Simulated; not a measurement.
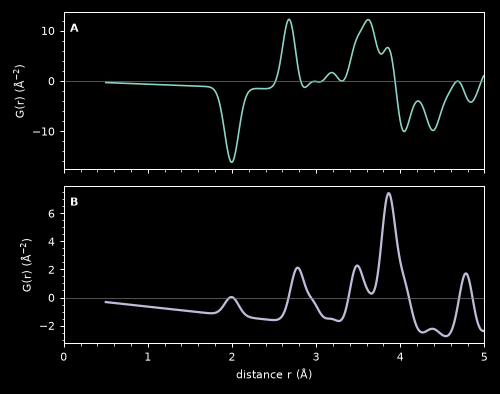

Two calculated pair distribution functions of the same structure of TiIN, one with X-ray weights (atomic numbers) and one with neutron weights (tabulated coherent scattering lengths, natural isotope mix where the element has one), both with peak width σ = 0.08 Å. Basis of the simulation: coordinates from a relaxation (final pressure about 5 GPa) with DFT, PAW plane waves, r2scan.

```xyz
6
Lattice="3.4795 0.0000 0.0000 0.0000 3.8978 0.0000 0.0000 0.0000 8.5378" Properties=species:S:1:pos:R:3 pbc="T T T"
N     1.7397    1.9489    8.2130
N     0.0000    0.0000    0.3249
Ti    0.0000    1.9489    0.6982
Ti    1.7397    0.0000    7.8396
I     1.7397    1.9489    2.8617
I     0.0000    0.0000    5.6762
```

Which curve is the neutron PDF?

Curve A is the neutron PDF and B the X-ray PDF. The weight that changes most is that of N–N (first at 2.69 Å): 0.01 for X-rays, 0.70 for neutrons. The scattering length of Ti is negative, so pairs with the other elements point downwards in the neutron curve.

Give the weight with which each partial g(r) enters the total (Faber–Ziman weights, summing to 1).

| pair | X-ray | neutron |
| --- | --- | --- |
| N–N | 0.01 | 0.70 |
| N–Ti | 0.05 | -0.51 |
| N–I | 0.11 | 0.79 |
| Ti–Ti | 0.07 | 0.09 |
| Ti–I | 0.35 | -0.29 |
| I–I | 0.42 | 0.22 |

Scattering lengths used: N 9.36 fm, Ti -3.44 fm, I 5.28 fm.

Time and hardware: the run behind this (6 atoms in its input) needed 2.4 min of wall time on 2 threads (processor not recorded). Command: `dft run input.yaml --threads 2 --pin off --max-ram 3584MiB --backend cpu --events-out ev --progress --plain --runs-dir out`. The program was a development build.
